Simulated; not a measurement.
FeW8O27 (cell with a defect)

Input

```
crystal:
  lattice:
    - [-3.7217343285, -6.4462329493, 3.8272518408]
    - [7.4434686571, 0.0, 3.8272518408]
    - [-3.7217343285, 6.4462329493, 3.8272518408]
  atoms:
    - { symbol: Fe, position: [1.0, 0.5, 0.5], spin: 2.0 }
    - { symbol: W, position: [0.3208605482, 0.8316487075, 0.8316487075] }
    - { symbol: W, position: [0.6791394518, 0.1683512925, 0.1683512925] }
    - { symbol: W, position: [0.1641322605, 0.1754089752, 0.6594204128] }
    - { symbol: W, position: [0.5, 0.5, 0.0] }
    - { symbol: W, position: [0.8358677395, 0.8245910248, 0.3405795872] }
    - { symbol: W, position: [0.8358677395, 0.3405795872, 0.8245910248] }
    - { symbol: W, position: [0.1641322605, 0.6594204128, 0.1754089752] }
    - { symbol: W, position: [0.5, 0.0, 0.5] }
    - { symbol: O, position: [0.7834078941, -0.003213363, 0.2104726884] }
    - { symbol: O, position: [0.1265837931, 0.3296431355, 0.5451802652] }
    - { symbol: O, position: [0.4564413726, 0.6683704052, 0.8833522679] }
    - { symbol: O, position: [0.8734162069, 0.4548197348, 0.6703568645] }
    - { symbol: O, position: [0.2165921059, 0.7895273116, 0.003213363] }
    - { symbol: O, position: [0.5435586274, 0.1166477321, 0.3316295948] }
    - { symbol: O, position: [0.5435586274, 0.3316295948, 0.1166477321] }
    - { symbol: O, position: [0.8734162069, 0.6703568645, 0.4548197348] }
    - { symbol: O, position: [0.2165921059, 0.003213363, 0.7895273116] }
    - { symbol: O, position: [1.0, 0.7862229481, 0.2137770519] }
    - { symbol: O, position: [0.3341594439, 0.1187942653, 0.5484288427] }
    - { symbol: O, position: [0.6658405561, 0.4515711573, 0.8812057347] }
    - { symbol: O, position: [1.0, 0.0, 0.5] }
    - { symbol: O, position: [0.3332030573, 0.3345871923, 0.8339030921] }
    - { symbol: O, position: [0.6667969427, 0.6654128077, 0.1660969079] }
    - { symbol: O, position: [0.0, 0.5, 0.0] }
    - { symbol: O, position: [0.3332030573, 0.8339030921, 0.3345871923] }
    - { symbol: O, position: [0.6667969427, 0.1660969079, 0.6654128077] }
    - { symbol: O, position: [0.8269042436, 0.3298275612, 0.3298275612] }
    - { symbol: O, position: [0.1730957564, 0.6701724388, 0.6701724388] }
    - { symbol: O, position: [0.5, 0.0, 0.0] }
    - { symbol: O, position: [1.0, 0.2137770519, 0.7862229481] }
    - { symbol: O, position: [0.3341594439, 0.5484288427, 0.1187942653] }
    - { symbol: O, position: [0.6658405561, 0.8812057347, 0.4515711573] }
    - { symbol: O, position: [0.1265837931, 0.5451802652, 0.3296431355] }
    - { symbol: O, position: [0.4564413726, 0.8833522679, 0.6683704052] }
    - { symbol: O, position: [0.7834078941, 0.2104726884, 0.996786637] }
  host:
    lattice:
      - [7.4434686571, 0.0, 0.0]
      - [-3.7217343285, 6.4462329493, 0.0]
      - [0.0, 0.0, 3.8272518408]
    atoms:
      - { symbol: W, position: [0.5, 0.5, 0.0] }
      - { symbol: W, position: [0.0, 0.5, 0.0] }
      - { symbol: W, position: [0.5, 0.0, 0.0] }
      - { symbol: O, position: [0.2142446466, 0.4284892932, 0.0] }
      - { symbol: O, position: [0.5715107068, 0.7857553534, 0.0] }
      - { symbol: O, position: [0.7857553534, 0.5715107068, 0.0] }
      - { symbol: O, position: [0.7857553534, 0.2142446466, 0.0] }
      - { symbol: O, position: [0.0, 0.5, 0.5] }
      - { symbol: O, position: [0.5, 0.0, 0.5] }
      - { symbol: O, position: [0.5, 0.5, 0.5] }
      - { symbol: O, position: [0.2142446466, 0.7857553534, 0.0] }
      - { symbol: O, position: [0.4284892932, 0.2142446466, 0.0] }
basis:
  ecutwfc: 420
  xc_grid: 2
kpoints:
  mp_grid: { grid: [2, 2, 2], shift: [0.5, 0.5, 0.5] }
hamiltonian:
  xc: pbe
  hubbard:
    sites: [{ species: Fe, l: d, u_eff: 5.3 }, { species: W, l: d, u_eff: 6.2 }]
scf:
  occupations: { method: gaussian, width: 0.01 }
output:
  forces: true
  stress: false
  eigenvalues: true
  populations: true
  charged_corrections: { defect_position: [1.0, 0.5, 0.5] }
  write_density: true
  write_potential: true
  elf: true
  volumetric_format: npy
magnetization:
  spin_polarized: true
relax:
  adjacent_minimum: "off"
  f_tol: 0.025
  max_steps: 45
```

Run with:

```sh
dft run input.yaml --threads 4 --pin off --max-ram 10240MiB --backend cpu --events-out ev --progress --plain --runs-dir out
```

Hubbard U of 5.3 eV on Fe d and 6.2 eV on W d only; spin-polarised.

Computed with DFT PBE+U, scalar-relativistic, plane waves, PAW.

In a PAW calculation such maps are meaningful between the atoms, not at the nuclei.

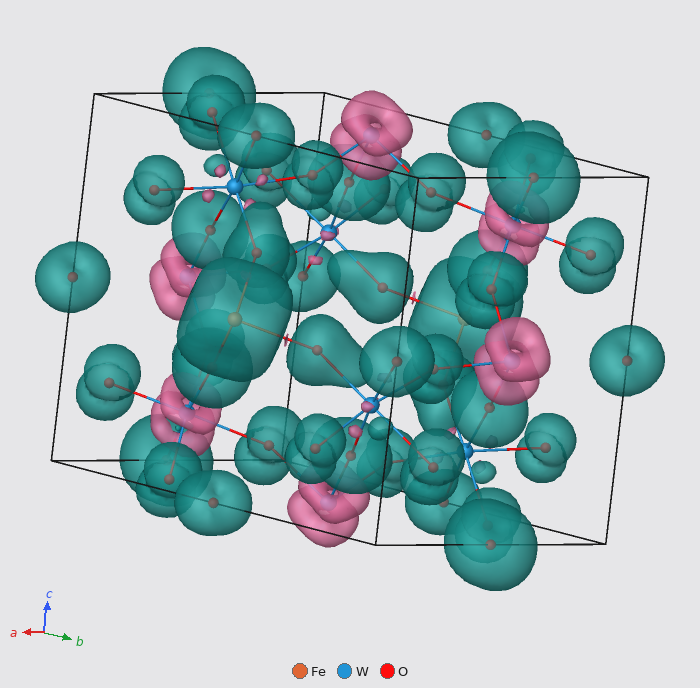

Figure 1. Isosurfaces of the spin density at +0.01 (teal) and −0.01 e/Å³ (pink), seen at an oblique angle. Sticks mark near contacts.

### Describe the spin distribution.

The largest spin moments sit on Fe: +4.0 μB in one cell of 36 atoms, with smaller moments on other sites: O (up to +0.29 μB): with much of the spin spread outside that site. The cell of the calculation (36 atoms) carries 7.0 μB of net spin moment.

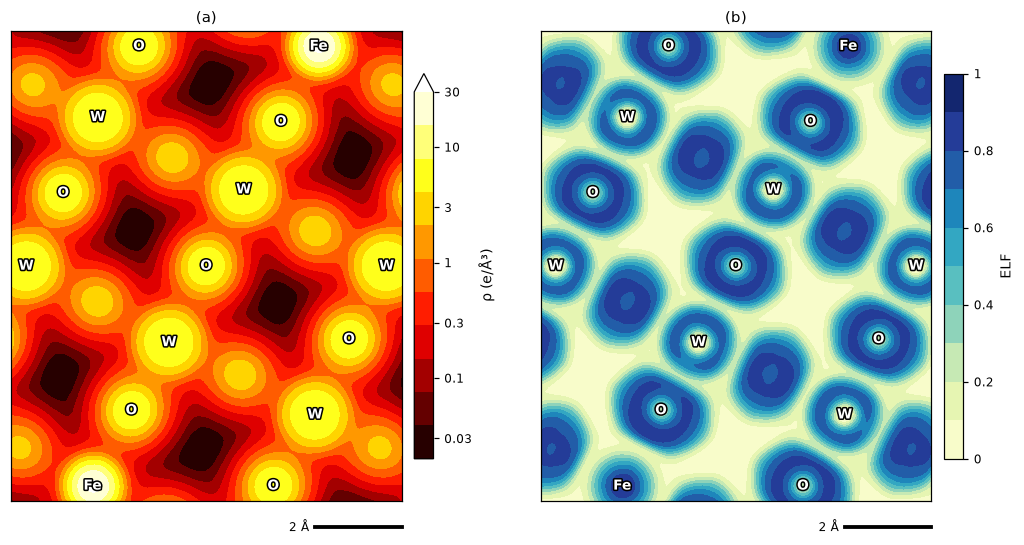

Figure 2. (a) valence electron density; (b) ELF on the (11̄0) plane of the calculation cell.

### Read the bonding off the picture.

The plane passes through Fe, W and O nuclei.
Atoms just off the plane (O, 0.5 Å away) can leave unmarked features too.
W–O (1.80 Å): ρ is about 1.5 e/Å³ halfway; the ELF peaks at about 0.80 in the valence shell of O, 0.5 Å from its nucleus, and drops to about 0.30 between the two atoms.
Fe–O (1.97 Å): the density is about 0.64 e/Å³ at the midpoint; the ELF peaks at about 0.85 in the valence shell of O, 0.6 Å from its nucleus, and is about 0.20 at the midpoint; no localised pair shows between them.
W–O (1.91 Å): the density is about 1.1 e/Å³ at the midpoint; the ELF peaks at about 0.80 in the valence shell of O, 0.5 Å from its nucleus, and drops to about 0.25 between the two atoms.
W–O (1.98 Å): ρ at the midpoint is about 0.93 e/Å³; the ELF peaks at about 0.85 in the valence shell of O, 0.6 Å from its nucleus, and drops to about 0.20 between the two atoms.
Between the atoms the lowest density in this plane is 0.02 e/Å³.
The features right at Fe and W lie inside the PAW spheres, where the map follows smoothed inner orbitals and isn't to be read closely.

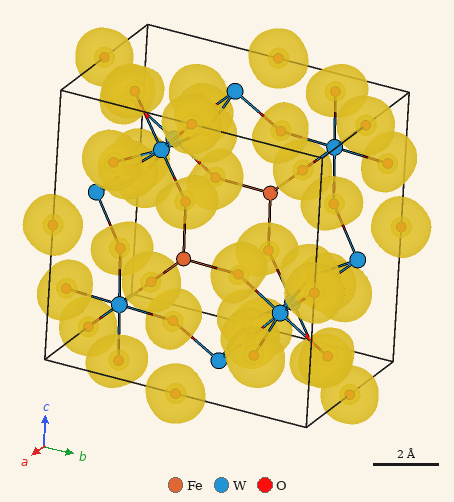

Figure 3. Isosurface of the ELF at 0.65 (yellow), seen slightly off an axis. Only the valence region is drawn (cores and ρ < 0.01 e/Å³ removed). Sticks mark near contacts.

### Describe the localisation domains.

The surface consists of 27 regions wrapped around O (the valence shell of each), counted in one cell of 36 atoms. Any copies at cell faces, edges or corners count once.


W–O (1.78 Å): the ELF peaks at about 0.80 in the valence shell of O, 0.5 Å from its nucleus, and drops to about 0.30 between the two atoms.

### Metal or insulator at this level of theory?

It is gapless in this calculation (a metal or semimetal).

The PBE+U relaxation behind this (36 atoms in its input) took 1.7 min of wall time on 4 threads of AMD EPYC 7R43 (Zen 3), with a peak memory of 2.2 GiB. The machine was shared, so the time is rough. The program was a development build.
